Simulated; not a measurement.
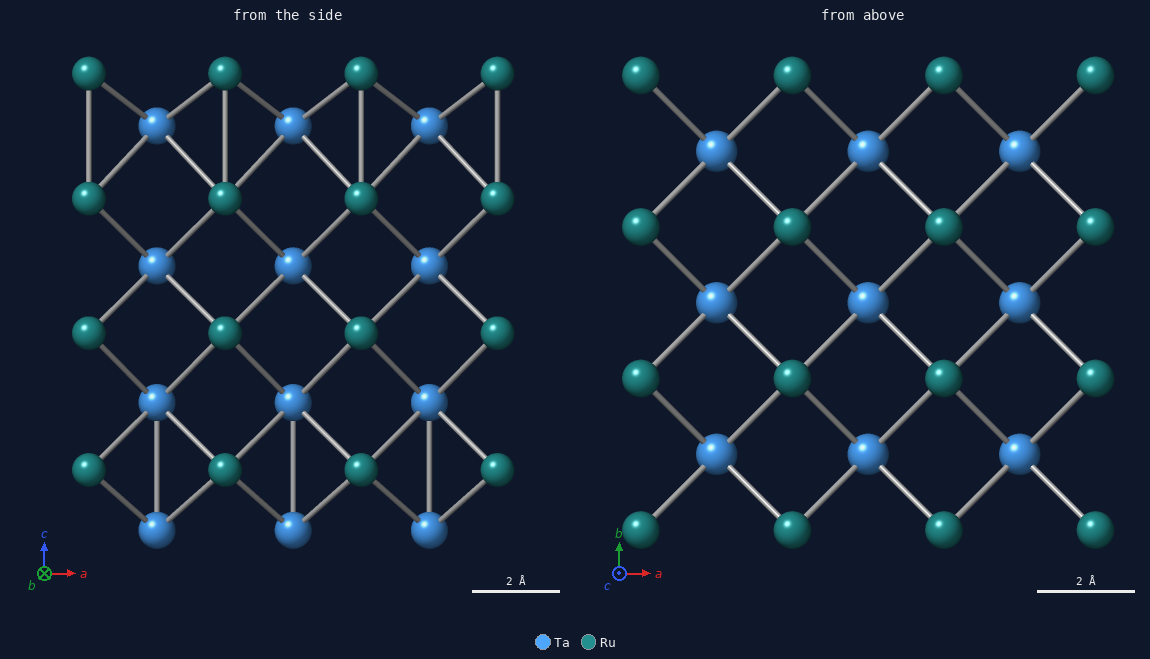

A ball-and-stick picture of a periodic slab, seen from the side and from above. The surface normal points up in side views; the vacuum is left out. 3×3 cells are drawn in the plane, with atoms at the edges repeated.

The cell holds 4 Ta, 4 Ru. The slab was cut from bulk TaRu (Pm-3m).

### Give the termination of both faces.

The top face ends in Ru, the bottom face in Ta. The faces differ, so the slab can carry a dipole.

### How far apart are the outermost atoms along the normal?

About 11 Å from the lowest to the highest atom.

### What is the stacking of atomic planes, top to bottom?

Eight planes: Ru / Ta / Ru / Ta / Ru / Ta / Ru / Ta.

### What is the orientation of the surface?

(1 0 0).

Computational set-up: unnamed code, DFT r2SCAN, scalar-relativistic, plane waves, PAW, an energy cutoff of 500 eV, an 11×11×1 mesh of k-points, Gaussian smearing of 0.1 eV, no spin polarisation.

### How large is the work function at the top and at the bottom?

4.06 eV at the top and 4.28 eV at the bottom.

Its origin is a structure as deposited in the Crystallography Open Database, from which, or from its relaxed cell, a slab was cut. The atoms were relaxed in a fixed cell with DFT r2SCAN, scalar-relativistic, plane waves, PAW.

Cost: the r2SCAN relaxation behind this (8 atoms in its input) took 5.5 min (wall time) on 2 threads of Intel Xeon Platinum 8488C (Sapphire Rapids), with a peak memory of 1.2 GiB. The command was `dft run input.yaml --threads 2 --pin off --max-ram 5120MiB --backend cpu --events-out ev --progress --plain --runs-dir out`. The host was shared, and the program was a development build.
